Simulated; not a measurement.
# Energy of ScB2 along a strain of the cell

System: ScB2 (P6/mmm, 3 atoms in the cell).
Method: DFT LDA, scalar-relativistic, plane waves, PAW, no spin polarisation.

The 5 runs differ only in the geometry, by a strain of the cell at fixed fractional positions. Against run 3, the strain is εxx = 0.75 η, εyy = 0.75 η and εzz = η. The structure derives from an entry of the Crystallography Open Database.

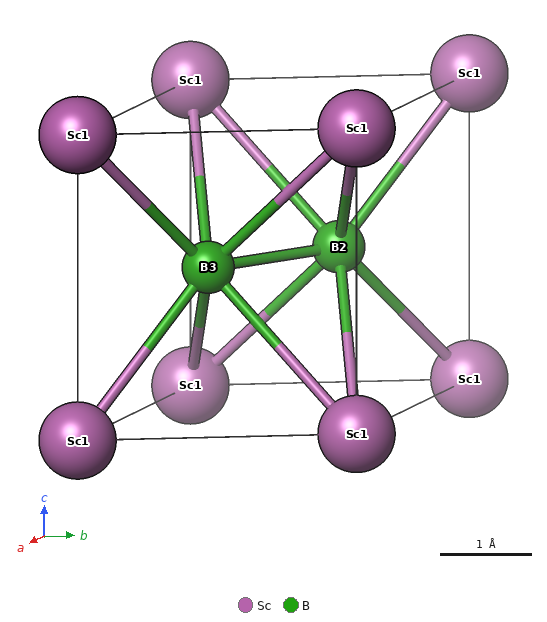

Figure 1. The structure of run 3 (ball-and-stick view of the cell of the calculation, seen slightly off an axis; atoms are numbered from 1 in the order of the input). An atom can appear more than once, as a periodic image.

### Input of run 3
```yaml
crystal:
  lattice:
    - [3.085859673, 0.0, 0.0]
    - [-1.5429298365, 2.6724328693, 0.0]
    - [0.0, 0.0, 3.439030685]
  atoms:
    - { symbol: Sc, position: [0.0, 0.0, 0.0] }
    - { symbol: B, position: [0.3333333333, 0.6666666667, 0.5] }
    - { symbol: B, position: [0.6666666667, 0.3333333333, 0.5] }
basis:
  ecutwfc: 420
kpoints:
  mp_grid: { grid: [18, 18, 12] }
hamiltonian:
  xc: lda
scf:
  occupations: { method: fermi_dirac, width: 0.15 }
output:
  eigenvalues: true
phonons:
  method: dfpt
  eigenvectors: true
```

Command:
```bash
dft run input.yaml --threads 1 --pin off --max-ram 3072MiB --backend cpu --events-out ev --progress --plain --runs-dir out
```

Run 2 differs from it as follows:
```diff
-    - [3.085859673, 0.0, 0.0]
-    - [-1.5429298365, 2.6724328693, 0.0]
-    - [0.0, 0.0, 3.439030685]
+    - [3.0800593923, 0.0, 0.0]
+    - [-1.5400296961, 2.6674096789, 0.0]
+    - [0.0, 0.0, 3.4304891085]
```

### Results, with one run withheld

| run | strain parameter η (%) | free energy per atom, from the lowest run given (meV) |
| --- | --- | --- |
| 1 | −1.1891 | 12.40 |
| 2 | −0.2493 | ? |
| 3 | 0.0000 | 1.23 |
| 4 | 0.5588 | 0.00 |
| 5 | 1.3573 | 2.43 |

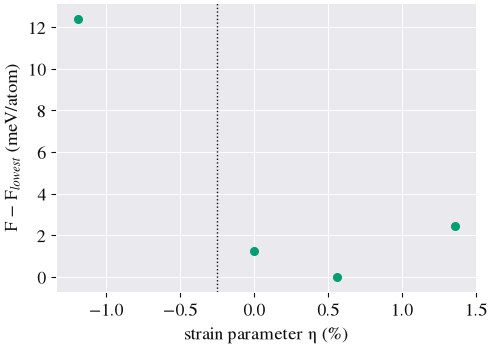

Figure 2. Free energy per atom of the runs given; the dotted line marks run 2.

What should run 2 give?

A quadratic polynomial in the coordinate, fitted to the 4 runs given, misses them by at most 0.04 meV per atom. With x = η − 0.1817, it reads F = 0.56568 − 3.1245 x + 4.0153 x² (meV per atom). At run 2 it gives 2.66 meV per atom, and the run itself gives 2.58. The fit has its minimum at η = 0.5708 %.

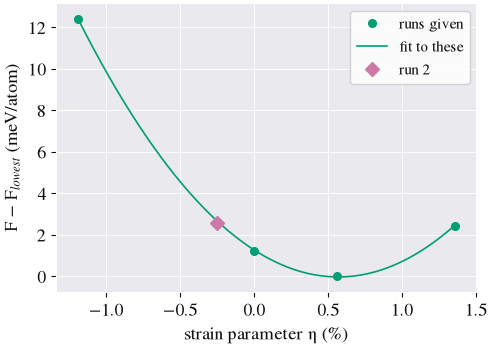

Figure 3. The fit and the withheld run.

### Output, shortened to warnings, some set-up lines, iterations and results (run 2)
```
Basis set: ecut = 420 eV, 563 PW (Γ), exchange–correlation on 48×48×48 points (8 copies of the dense FFT grid, shifted against one another)
Symmetry: 24 space group operations
k-points: 637 of 3888 (irreducible under 4 space group operations, time reversal used)
Initial density: superposition of atomic densities (neutral atoms: chi_scale 0, normalization atom), corrected by the library's trained network
[...]
SCF iter   1: F=—  HF=-2391.345259 eV  |F-HF|=—  |Δ(HF+E_count)|=         —  Δρ=4.65e-3  dr2=2.50e-3  ethr=1.77e-3  ⟨swp⟩=4.3  Hψ=40293  notcnv=0
SCF iter   2: F=—  HF=-2391.344534 eV  |F-HF|=—  |Δ(HF+E_count)|=   7.24e-4  Δρ=2.59e-3  dr2=8.29e-4  ethr=1.47e-5  ⟨swp⟩=1.4  Hψ=14765  notcnv=0
SCF iter   3: F=—  HF=-2391.344415 eV  |F-HF|=—  |Δ(HF+E_count)|=   1.19e-4  Δρ=2.81e-4  dr2=1.32e-5  ethr=4.87e-6  ⟨swp⟩=1.0  Hψ=8317  notcnv=0
SCF iter   4: F=—  HF=-2391.344413 eV  |F-HF|=—  |Δ(HF+E_count)|=   2.00e-6  Δρ=3.97e-5  dr2=5.13e-7  ethr=7.74e-8  ⟨swp⟩=2.8  Hψ=13912  notcnv=0
SCF iter   5: F=—  HF=-2391.344413 eV  |F-HF|=—  |Δ(HF+E_count)|=   2.40e-7  Δρ=7.02e-6  dr2=7.37e-9  ethr=3.02e-9  ⟨swp⟩=2.1  Hψ=13197  notcnv=0
SCF iter   6: F=—  HF=-2391.344413 eV  |F-HF|=—  |Δ(HF+E_count)|=   2.02e-9  Δρ=6.82e-7  dr2=7.32e-11  ethr=4.33e-11  ⟨swp⟩=2.3  Hψ=12055  notcnv=0
SCF iter   7: F=-2391.344413 eV  HF=-2391.344413 eV  |F-HF|=1.36e-12  |Δ(HF+E_count)|=  8.19e-12  Δρ=8.61e-8  dr2=1.12e-12  ethr=1.00e-12  ⟨swp⟩=5.0  Hψ=30131  notcnv=0
SCF 1 converged in 7 iterations: F = -2391.344413 eV  dr2 = 1.12e-12
DFPT response loops at Γ: preconditioner auto → Kerker (q_TF=auto, 2.508 Å⁻¹) (partly filled bands, converged f_vac=0.000); β = 1.00, the filter's whole step (`scf.mixing.beta` (0.50) is not read by the response loops under this deck's `scf.mixing.preconditioner`; to damp them name `kerker` or …
SCF converged after 7 iterations
Free energy (F): -2391.344413 eV
Harris-Foulkes:  -2391.344413 eV  (|F-HF|=1.36e-12)
Internal energy: -2391.280136 eV  (E = F + TS)
E sigma→0 (E₀):  -2391.312274 eV
Entropy (-TS):   -0.064277 eV (-21.426 meV/atom)
Fermi energy:    12.700879 eV
--- Per-component energies (eV) ---
  E_band       = -76.454526
  E_kinetic    = 366.973894
  E_local      = -709.217789  (includes V_loc(G=0)·N_el)
  E_nonlocal   = 109.209893
  E_hartree    = 245.035421
  E_xc         = -171.110288
  E_vxc        = -209.944000  (∫ρ·V_xc dr)
  E_paw        = -1055.326302  (= ΣΔE_a)
  E_vpaw       = -123.547391  (= ΣTr[D̂ρ^β])
  E_aug_tail   = 0.000000  (compensation charges beyond the density's cutoff)
  E_ewald      = -1177.241557
  E_core_change = 0.396591  (= ΣΔE_core)
  E_smearing   = -0.064277  (= −TS)
  E_closure    = 0.000000  (closes the sum)
  Σ components = -2391.344413   (vs F -2391.344413, Δ=0.00e0)
--- Phonons (Γ-DFPT): 4 representative perturbations + reference, on 637 of 3888 k-points (Σ response iterations 12) ---
  k mesh reduced under 4 symmetry operations, with k and −k counted as one. Each operation leaves every solved displacement unchanged or reverses it
  ASR residual: 4.040e-4 → 0.000e0 eV/Å²; symmetrization residual: 4.876e-7 eV/Å²
  ASR residual per site (eV/Å²): 4.04e-4 5.13e-6 5.13e-6
  Γ frequencies (cm⁻¹): 0.00 0.00 0.00 444.69 444.69 460.80 638.60 814.21 814.21
  non-analytic LO–TO correction: not included (Born effective charges unavailable; polar crystals: no LO–TO splitting at Γ)
```

Notes: Results are sensitive to the k-point mesh.

Run times: 5 timed runs behind this (LDA phonon) took 88 to 94 s of wall time each (median 93 s), on one thread of Arm Neoverse V1. The hosts were shared, so the times are rough. The program was a development build.
